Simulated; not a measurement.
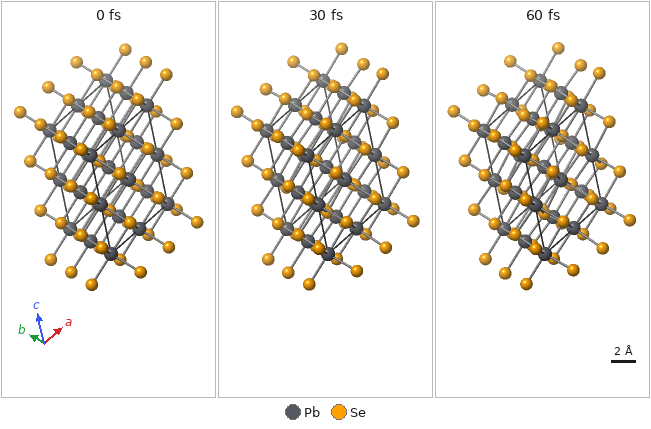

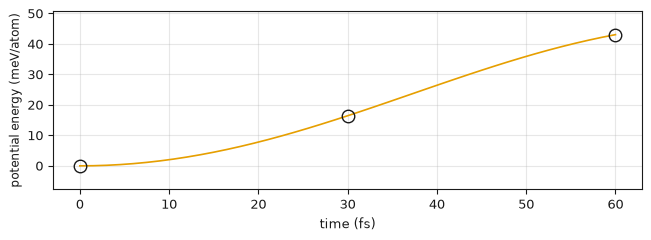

First-principles dynamics of a 16-atom cell of PbSe (built on the measured structure type), 60 fs long. Frames and the history of the run. The picture is a ball-and-stick view of the reduced simulation cell, seen slightly off an axis. Bonds to atoms that aren't drawn are left out. Lengths and directions refer to the drawn axes.

All numbers below come from DFT, PBE, plane waves, PAW. Run with plane-wave cutoff 420 eV; k-point mesh 2 × 2 × 2; Fermi-Dirac smearing 0.052 eV; constant energy (NVE); velocities drawn for 600 K; time step 1.5 fs.

The input:
```yaml
crystal:
  lattice:
    - [0.0, 6.139378729, 6.139378729]
    - [6.139378729, 0.0, 6.139378729]
    - [6.139378729, 6.139378729, 0.0]
  atoms:
    - { symbol: Pb, position: [0.0, 0.0, 0.0] }
    - { symbol: Se, position: [0.25, 0.25, 0.25] }
    - { symbol: Pb, position: [0.0, 0.0, 0.5] }
    - { symbol: Se, position: [0.25, 0.25, 0.75] }
    - { symbol: Pb, position: [0.0, 0.5, 0.0] }
    - { symbol: Se, position: [0.25, 0.75, 0.25] }
    - { symbol: Pb, position: [0.0, 0.5, 0.5] }
    - { symbol: Se, position: [0.25, 0.75, 0.75] }
    - { symbol: Pb, position: [0.5, 0.0, 0.0] }
    - { symbol: Se, position: [0.75, 0.25, 0.25] }
    - { symbol: Pb, position: [0.5, 0.0, 0.5] }
    - { symbol: Se, position: [0.75, 0.25, 0.75] }
    - { symbol: Pb, position: [0.5, 0.5, 0.0] }
    - { symbol: Se, position: [0.75, 0.75, 0.25] }
    - { symbol: Pb, position: [0.5, 0.5, 0.5] }
    - { symbol: Se, position: [0.75, 0.75, 0.75] }
kpoints:
  mp_grid: { grid: [2, 2, 2] }
hamiltonian:
  xc: pbe
scf:
  occupations: { method: fermi_dirac, width: 0.052 }
md:
  ensemble: nve
  temperature: 600
  timestep: 1.5
  n_steps: 40
  initial_velocities: maxwell_boltzmann
  seed: 9739
```

Launched with:
```bash
dft run input.yaml --threads 4 --pin off --max-ram 3686MiB --backend cpu --events-out ev --progress --plain --runs-dir out
```

### What do the frames and curves show?

Root-mean-square distances from the starting positions over the second half, with the common drift of all atoms taken out: Se 0.15 Å, Pb 0.12 Å. The run lasts only 60 fs, too short to tell vibration from diffusion. The mean temperature in the second half is 346 K (standard deviation 68 K). The potential energy still changes at the end, so equilibrium isn't shown. The potential energy in the second half lies on average 30.8 meV per atom above the first frame. The total energy stays between −6.3e−05 and 0.0099 meV per atom of its start. A straight-line fit has a slope that amounts to +0.011 meV per atom over 60 fs (under 0.1 % of the mean kinetic energy), its mean offset in the second half is under 0.1 %, and the ripple about the line is under 0.1 % of the kinetic energy's fluctuation. With a drift under 2 % and a ripple under 7 %, the integration is accurate.

The PBE dynamics run behind this (16 atoms in its input) took 2.9 min on 4 threads of Arm Neoverse V2, with a peak memory of 2 GiB. The host was shared, and the program was a development build.
